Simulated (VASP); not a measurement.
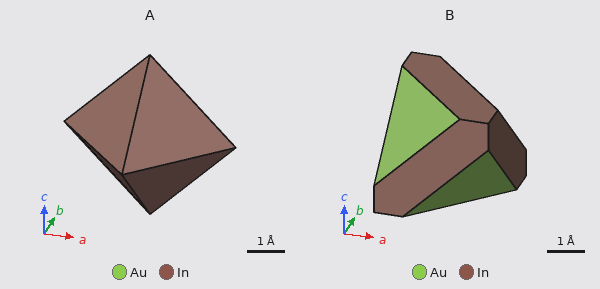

Computed Voronoi cells of the 2 sites of this structure, drawn to one scale and in one orientation; each face has the colour of the neighbour behind it.

In2Au, space group Fm-3m (No. 225), a = 6.604 Å, b = 6.604 Å, c = 6.604 Å, α = 90.00°, β = 90.00°, γ = 90.00°

| site | Wyckoff | x | y | z |
| --- | --- | --- | --- | --- |
| Au | 4a | 0.0000 | 0.0000 | 0.0000 |
| In | 8c | 0.2500 | 0.2500 | 0.7500 |

Source: coordinates from a relaxation with VASP Kohn-Sham DFT of a periodic cell, revPBE with D4, VASP PAW PBE potentials, recommended (VASP).

Q: Which cell belongs to which site?

A: A is Au (8 faces above 1 % of the solid angle, 20.3 Å³, facing only In); B is In (10 faces above 1 % of the solid angle, 25.9 Å³, facing Au 50 %, In 50 %).

The revPBE+D4 cell relaxation behind this (3 atoms in its input) needed 2.6 min of wall time on one MPI rank of AMD EPYC 7R43 (Zen 3). Launch command: `mpirun -np 1 vasp_std > vasp.out`. The host was shared with other jobs, which can slow a run.
